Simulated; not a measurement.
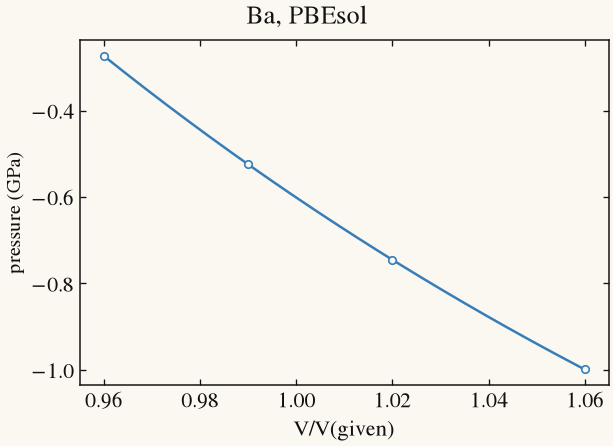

The picture above shows the pressure against V/V(given) for Ba, space group Im-3m (No. 229).

Cell as given: a = 4.330 Å, b = 4.330 Å, c = 4.330 Å, α = 109.47°, β = 109.47°, γ = 109.47°; 1 atom.

Calculation: periodic Kohn-Sham DFT of a crystal at fixed atoms, scaled to the stated factor times the given cell; pressure positive in compression. Level: PBEsol.

```tsv
setting	value
method	all-electron PAW
relativity	scalar
k mesh	10×10×10
occupations	Fermi–Dirac
smearing width	0.05 eV
nucleus	Gaussian
```

V(given) is 62.50 Å³/atom.

Give the values behind the plot as a table.

| V/V(given) | pressure (GPa) |
| --- | --- |
| 0.96 | −0.273 |
| 0.99 | −0.524 |
| 1.02 | −0.745 |
| 1.06 | −0.999 |

Note: no spin-orbit coupling on heavy atoms; the volumes run don't bracket the minimum of the energy, so any equilibrium value is extrapolated.

Run times: 4 timed runs behind this needed 3 to 3.9 s of wall time each, on one thread of Intel Xeon Platinum 8488C (Sapphire Rapids). The hosts were shared, and the program was a development build.
